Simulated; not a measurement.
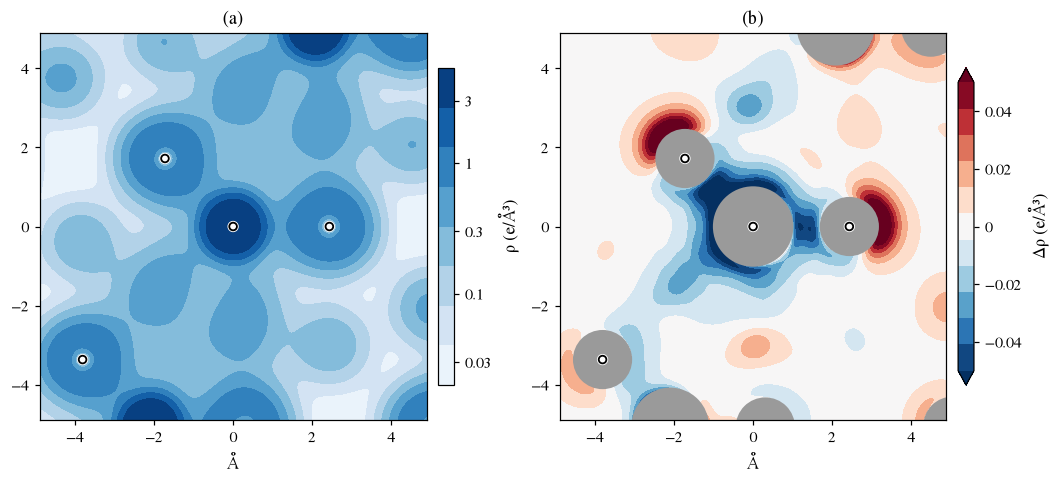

A point defect in WS2, in a 48-site supercell (relaxed): (a) valence pseudo-density and (b) its difference from the perfect crystal, on a plane through the defect site (centre) and two of its neighbours; periodic copies of the defect may show near the edges. Circles mark nuclei; grey discs cover the cores in (b).

Host space group R3m; k mesh 2×1×1, Gaussian smearing of 0.05 eV; spin-polarised. Periodic copies of the defect are only 6.3 Å apart, so its states may overlap. The defect started at one place with small seeded moments; other sites and spin states weren't tried.

Method: DFT PBE, scalar-relativistic, plane waves, PAW.

Question: Which defect is it: a sulfur vacancy, Ta on a tungsten site or interstitial Li?

Answer: Ta on a tungsten site: the site holds an atom whose density differs from that of its host twins. Counted by group (filled d shells left out), the cell holds 1 valence electron fewer than the perfect one, and no moment. The electron count is odd, yet no moment remains: both spins share partly filled bands (by smearing, or filled at some k-points only), which isn't shown to be the ground state.

Timing: 3 timed runs behind this (inputs of 48 atoms) needed 12 s to 4.8 min of wall time each, on 4 threads of Arm Neoverse N1. Launch command: `dft run input.yaml --threads 4 --pin off --max-ram 10240MiB --backend cpu --events-out ev --progress --plain --runs-dir out`. The machines were shared, and the program was a development build.
